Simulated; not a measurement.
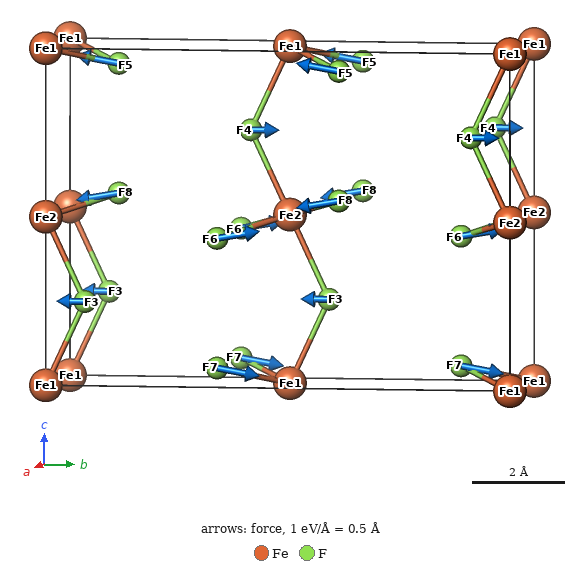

Starting geometry of solid FeF$_{3}$ (set up in Cmcm) (coarse preliminary run) with the computed forces as blue arrows. The picture is a ball-and-stick view of the conventional cell (2 times the calculation's cell), seen from a free direction. Lengths and directions refer to the drawn axes.

Case: 2 of 2 Na taken out, relaxed.

All numbers below come from DFT PBE+D3(BJ), scalar-relativistic, plane waves, PAW. Settings: plane-wave cutoff 420 eV; k-point mesh 6 × 6 × 4; occupations gaussian; smearing width 0.1 eV; collinear spin; cell and atoms relaxed; force threshold 0.0325 eV/Å; at most 70 steps.

Question: Is this structure relaxed? If not, where do the atoms go?

Answer: It isn't relaxed: the largest force vector, on F atoms, is 1.96 eV/Å. The final displacements follow the starting forces only in part (cosine between the two patterns 0.73). The largest moves relative to the cell, 0.30 Å, are those of F3 and F4. F4 goes along +b. Fe stays in place. The drawn cell changes as follows: a 3.108 → 3.036 Å (−2.3 %), b 10.341 → 9.896 Å (−4.3 %), c 7.421 → 7.541 Å (+1.6 %); the volume changes by −5.0 %. Near-neighbour distances that change, for instance: Fe1–F5 2.107 → 1.976 Å, Fe1–F3 2.049 → 1.960 Å. Among the angles between lasting bonds that change: Fe1–F4–Fe2 129.7° → 148.3°, Fe1–F5–Fe1 95.0° → 100.4°, F6–Fe2–F8 85.0° → 79.6°. The space group stays Cmcm (No. 63). Over 7 accepted moves (11 points after the start) the energy falls by 121 meV per atom. Largest force component: 1.9 eV/Å at the start, 0.0025 eV/Å at the end. Pressure: −12.28 GPa at the start and −0.03 GPa at the end. The line search rejected the trial step at point 3 of the run, counted from 0. At 3 points the geometry stayed and the basis and grid were re-selected for the new cell (energy shift of 1.2 meV per atom at most each time). The run may lie on a higher electronic state than the lowest, so the end point isn't shown to be the ground-state structure. The run took 3.7 min on 2 threads of Arm Neoverse V1, with other jobs on the host, peak memory 0.67 GiB.
